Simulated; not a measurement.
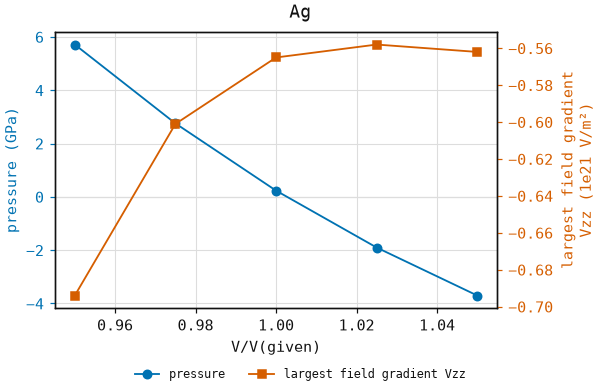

The picture above shows the pressure and largest field gradient Vzz against V/V(given) for Ag, space group P6_3/mmc (No. 194).

Cell as given: a = 2.930 Å, b = 2.930 Å, c = 4.790 Å, α = 90.00°, β = 90.00°, γ = 120.00°; 2 atoms.

How it was computed, with an electronic-structure code: periodic Kohn-Sham DFT of a crystal at fixed atoms, scaled to the stated factor times the given cell; pressure positive in compression. Level: PBE.

method frozen-core PAW; relativity scalar; k mesh 13×13×7; occupations Fermi–Dirac; smearing width 0.03 eV; wave cutoff 420 eV; PAW set soft_2.

V(given) is 17.81 Å³/atom.

Tabulate the plotted points.

```tsv
V/V(given)	pressure (GPa)	largest field gradient Vzz (1e21 V/m²)
0.950	5.714	-0.694
0.975	2.756	-0.601
1.000	0.234	-0.565
1.025	-1.902	-0.558
1.050	-3.703	-0.562
```

Limits of the calculation: field gradient without spin-orbit coupling on heavy atoms; no gap: field gradients move with the k mesh; the atomic fractions, and in a volume scan the shape, are frozen while scaling, which makes layered, chain and framework solids too stiff.

Time and hardware: 5 timed runs behind this (inputs of 2 atoms) took 3.8 to 12 s of wall time each (median 4 s), on one thread (processor not recorded). The program was a development build.
